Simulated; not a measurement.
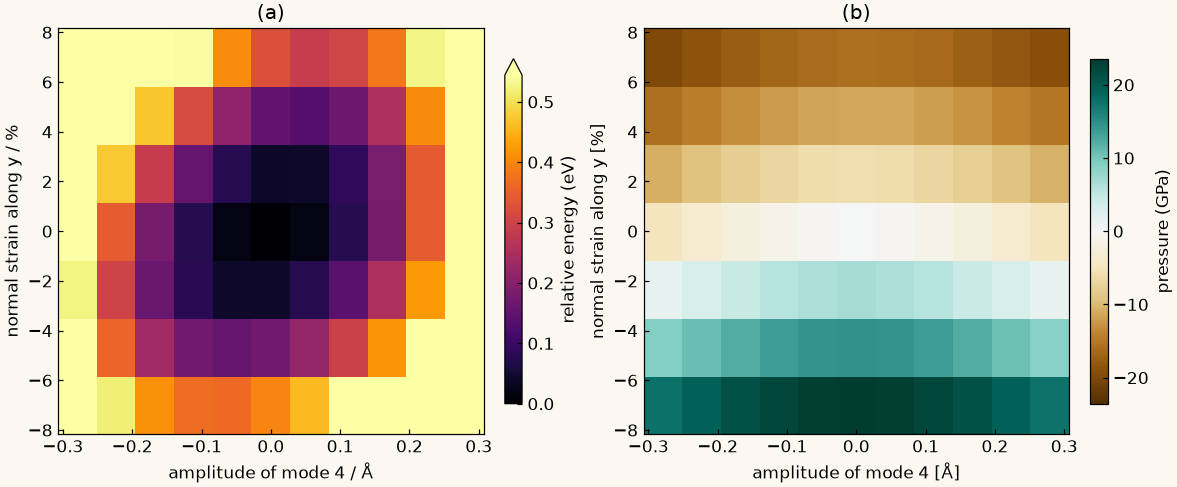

SiO2 (P4_2/mnm, No. 136; 6 atoms in the cell). The energy is mapped over a normal mode and a strain (zone-centre modes of the 6-atom cell of this scan) (x along [1 0 0], y along [0 1 0], z along [0 0 1] of the conventional cell). First axis: amplitude of mode 4 (222 cm⁻¹), largest displacement in the unstrained cell. Second axis: normal strain along y. Nothing is relaxed (the pattern is fixed in fractional coordinates). The grid has 11 × 7 points; 72 points were computed and 5 follow by symmetry. Points are written as (first, second). All energies are given in eV per cell relative to the lowest grid point. These are results of an electronic-structure code, DFT PBE, scalar-relativistic, plane waves, PAW, not measurements. Settings: cutoff 520 eV, k-mesh 6×6×8 in the order of the run's cell vectors, gaussian smearing 0.05 eV, no spin polarisation.

Panel (a) is the energy; panel (b) is the computed pressure, in GPa.

Drawn: one coloured cell a grid point, one colour for all values above the top of the scale.

### How does the pressure vary over the map, and what is it at the lowest grid point?

It runs from −19.9 GPa at (−0.279 Å, 7.00 %) to 23.6 GPa at (0.000 Å, −7.00 %). At the lowest grid point, (0.000 Å, 0.00 %), it is 0.0 GPa.

PAW datasets: the set soft_1.

The run behind this (6 atoms in its input) needed 3.8 min of wall time on 2 threads of AMD EPYC 7R43 (Zen 3). The command was `dft run input.yaml --threads 2 --pin off --max-ram 4096MiB --backend cpu --events-out ev --progress --plain --runs-dir out`. The host was shared with other jobs. The program was a development build.
